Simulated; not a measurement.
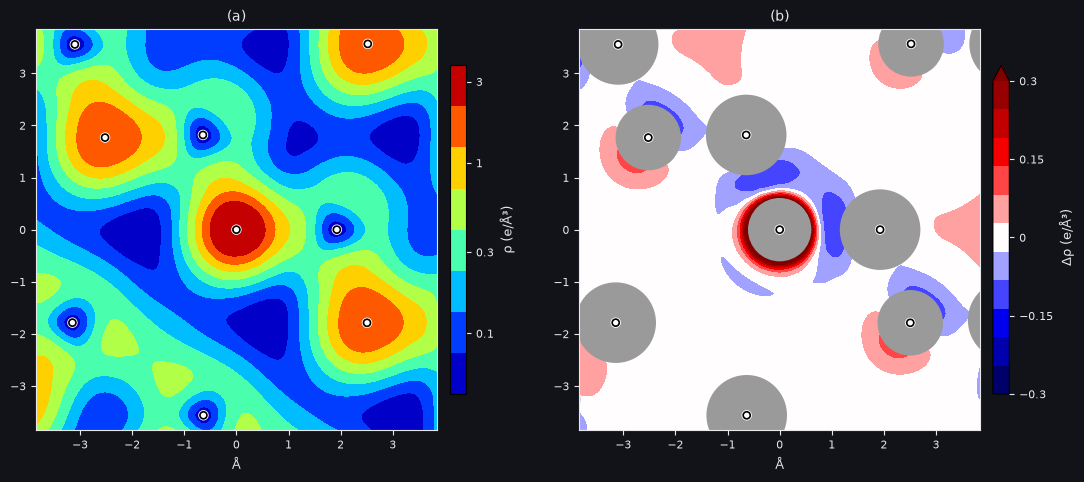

A point defect in SiC, in a 48-site supercell (relaxed): (a) valence pseudo-density and (b) its difference from the perfect crystal, on a plane through the defect site (centre) and two of its neighbours; periodic copies of the defect may show near the edges. Circles mark nuclei; grey discs cover the cores in (b).

Host space group Cmc2_1; k mesh 2×2×2, Gaussian smearing of 0.05 eV; spin-polarised. Periodic copies of the defect are only 6.2 Å apart, so its states may overlap. The defect started at one place with small seeded moments; other sites and spin states weren't tried.

Method: DFT PBE, scalar-relativistic, plane waves, PAW.

> Which defect is it: a carbon vacancy, interstitial H or N on a carbon site?

N on a carbon site: the site holds an atom whose density differs from that of its host twins. Counted by group (filled d shells left out), the cell holds 1 valence electron more than the perfect one, and no moment. The electron count is odd, yet no moment remains: both spins share partly filled bands (by smearing, or filled at some k-points only), which isn't shown to be the ground state.

Run times: 2.4 min (neutral defect) and 2.9 s (perfect supercell), on 4 threads of Intel(R) Xeon(R) 6975P-C (Granite Rapids), on a shared host.
